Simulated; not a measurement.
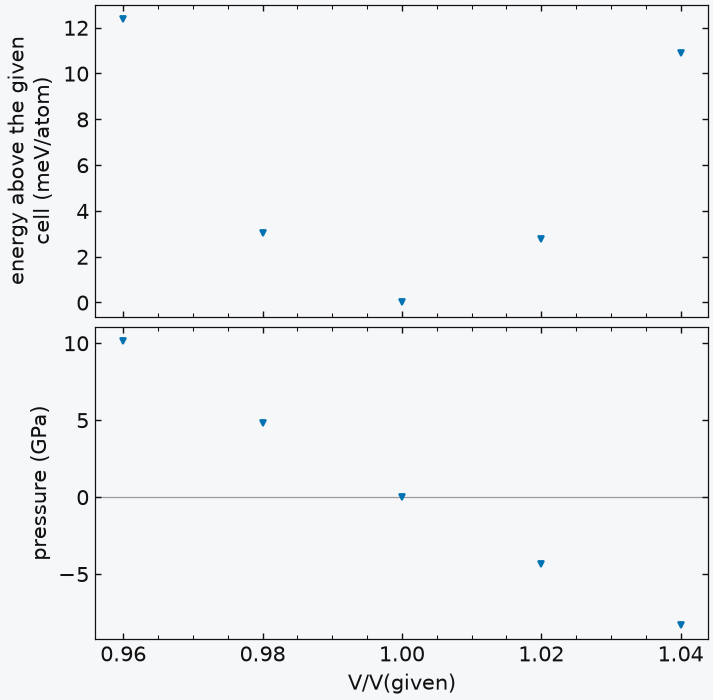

Caption: Energy above the given cell and pressure against V/V(given) for SiC, space group F-43m (No. 216).

V(given) is 10.16 Å³/atom.

The energy above the given cell is 12.38 meV/atom at V/V(given) 0.96 and 10.89 meV/atom at 1.04; the lowest computed point is at V/V(given) 1.00 (0.00 meV/atom), and no other minimum shows among the points. The pressure falls from 10.11 GPa at V/V(given) 0.96 to −8.31 GPa at 1.04, and changes sign near 1.00. The bulk modulus is 229 GPa. The bulk modulus pressure slope is 3.41. The gap on the k mesh is 1.23 eV.

Method: plane-wave density functional theory, PAW datasets, Gaussian smearing 0.05 eV: equation of state, the given zero-pressure cell scaled in volume with shape and atoms relaxed (as far as symmetry leaves them free). Level: PBEsol with D3(BJ), no spin polarisation. The state reached is without moments.

exact exchange fraction 0; fraction rule fixed; exchange screening 0 1/Å; wave cutoff 420 eV; k mesh 10×10×10.

Cell as given: a = 3.063 Å, b = 3.063 Å, c = 3.063 Å, α = 60.00°, β = 60.00°, γ = 60.00°; 2 atoms.

Cost: 5 of the runs behind this (inputs of 2 atoms) took 0.45 to 0.46 s of wall time each (median 0.45 s), on 4 threads of Arm Neoverse V1. Launch command: `dft run input.yaml --threads 4 --pin off --max-ram 8192MiB --backend cpu --events-out ev --progress --plain --runs-dir out`. The hosts were shared, and the program was a development build.
